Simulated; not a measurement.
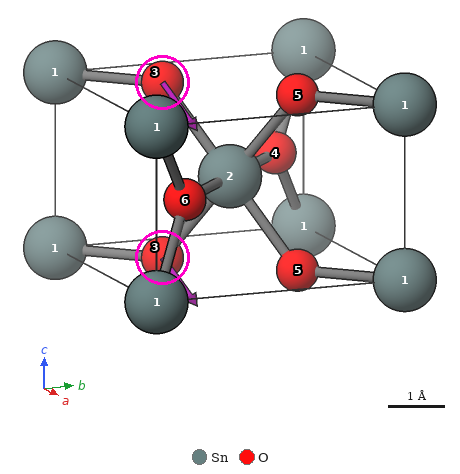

A scan of crystalline SnO2 (P4_2/mnm): O3 (one in each cell of 6 atoms) is moved towards the nearest copy of atom 2 (Sn) at 2.089 Å, all else fixed. The picture shows the reference cell. The purple arrows give the direction of positive displacement. The ringed atoms are those of the scanned coordinate. The picture is a ball-and-stick view of the cell of the calculation, seen slightly off an axis.

All numbers below come from an electronic-structure code, DFT PBE, scalar-relativistic, plane waves, PAW. (plane-wave cutoff 420 eV; k-point mesh 6 × 6 × 8; occupations gaussian; smearing width 0.05 eV; no spin polarisation). Energies (free energies at the smearing named) are counted from the relaxed crystal.

Input file:
```yaml
crystal:
  lattice:
    - [4.8277049966, 0.0, 0.0]
    - [0.0, 4.8277049966, 0.0]
    - [0.0, 0.0, 3.2379909407]
  atoms:
    - { symbol: Sn, position: [0.0, 0.0, 0.0] }
    - { symbol: Sn, position: [0.5, 0.5, 0.5] }
    - { symbol: O, position: [0.3066050867, 0.3066050867, 0.0] }
    - { symbol: O, position: [0.1933949133, 0.8066050867, 0.5] }
    - { symbol: O, position: [0.6933949133, 0.6933949133, 0.0] }
    - { symbol: O, position: [0.8066050867, 0.1933949133, 0.5] }
basis:
  ecutwfc: 420
kpoints:
  mp_grid: { grid: [6, 6, 8] }
hamiltonian:
  xc: pbe
scf:
  occupations: { method: gaussian, width: 0.05 }
output:
  forces: true
  stress: true
  eigenvalues: true
  write_density: true
  write_potential: true
  elf: true
  volumetric_format: npy
```

Command:
```bash
dft run input.yaml --threads 1 --pin off --max-ram 2560MiB --backend cpu --events-out ev --progress --plain --runs-dir out
```

### What energies does the calculation give (the displacement: −0.30, −0.20, −0.10, 0.00, 0.05, 0.10, 0.15, 0.20, 0.25, 0.30 Å)?

| displacement (Å) | E − E(ref) (meV/cell) |
| --- | --- |
| −0.30 | 544 |
| −0.20 | 256 |
| −0.10 | 68 |
| 0.00 | 0 |
| 0.05 | 20 |
| 0.10 | 83 |
| 0.15 | 198 |
| 0.20 | 376 |
| 0.25 | 629 |
| 0.30 | 975 |

The lowest computed point lies at the displacement 0.00 Å (0 meV/cell). The end points stand at 544 meV/cell (−0.30 Å) and 975 meV/cell (0.30 Å). The curvature at zero is about 15 eV/Å². The well is lopsided: at ±0.30 Å the energy is 1.8 times higher on the positive side. At the highest point the shortest interatomic distance is 1.79 Å, against 2.09 Å in the reference. The distortion takes the space group from P4_2/mnm to Cm.

Cost: 10 of the runs behind this (PBE single point; inputs of 6 atoms) needed 9.7 to 26 s of wall time each (median 23 s), on one thread of Arm Neoverse V1. The hosts were shared, so the times are rough. The program was a development build.
